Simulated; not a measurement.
System: interstitial (added Cu) in SnO₂.

Structure:
```
CELL_PARAMETERS angstrom
4.82650 0.00000 0.00000
0.00000 4.82840 0.00000
0.00000 0.00000 3.23820
ATOMIC_POSITIONS crystal
Sn 0.50000 0.50000 0.50000
Sn 0.00000 0.00000 0.00000
O 0.30650 0.30670 0.00000
O 0.80650 0.19330 0.50000
O 0.19350 0.80670 0.50000
O 0.69350 0.69330 0.00000
```

Calculation: charge states of a point defect in a periodic supercell, each relaxed, energies over the elements' standard states with the Fermi level at the host's valence band top, point-charge and potential alignment terms added, no band filling term, levels over that top; plane waves with PAW datasets; energies extrapolated to zero smearing. Level: PBE, allowed.

host atoms in supercell 24; wave cutoff 420 eV; k mesh 3×3×3; occupations Gaussian; smearing width 0.01 eV; k shift (0, 0, 0) (mesh steps); start displacement 0.06 Å; defect kind interstitial; removed element none; added element Cu; defect place (0, 0.5, 0.25) (fraction of the host cell vector); host gap 0.68 eV; static dielectric xx yy zz (14.03, 14.03, 10.9).

Describe the result: the formation energy of each charge state against the Fermi level.

Of the charges run, +1 is the lowest at every Fermi level in the gap, so no transition level between them lies inside it. Of the charges run, the lowest is +1 at the valence band top, +1 at mid-gap and +1 at the conduction band bottom, 0.68 eV higher. With the Fermi level at mid-gap the formation energy is 1.2 eV against the elements' standard states.

```csv
charge,formation energy with the Fermi level at the valence band top (eV)
+1,0.83
0,2.92
```

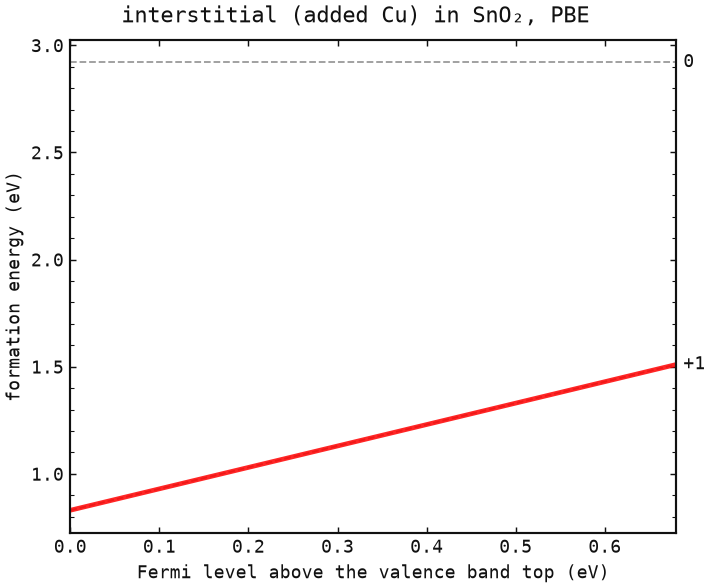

The thick line follows the lowest charge state; the axis spans the host's computed gap.

Limits of the calculation: a crossing between the sampled k points may be missed; charged cell in a neutralising background; coarse k mesh; narrow smearing for a metal; odd k mesh can miss points on the zone edge; random start near the defect, other minima possible; small supercell; starting moments lost.

Wall time of the runs: PBE single point (24 atoms), 3.9 s; PBE relaxation (2 runs, 25 atoms), 6.6 to 9.4 min each. They ran on 4 threads of Arm Neoverse V2. Launch command: `dft run input.yaml --threads 4 --pin off --max-ram 10240MiB --backend cpu --events-out ev --progress --plain --runs-dir out`. This isn't a like-for-like benchmark. The machines were shared with other jobs. The program was a development build.
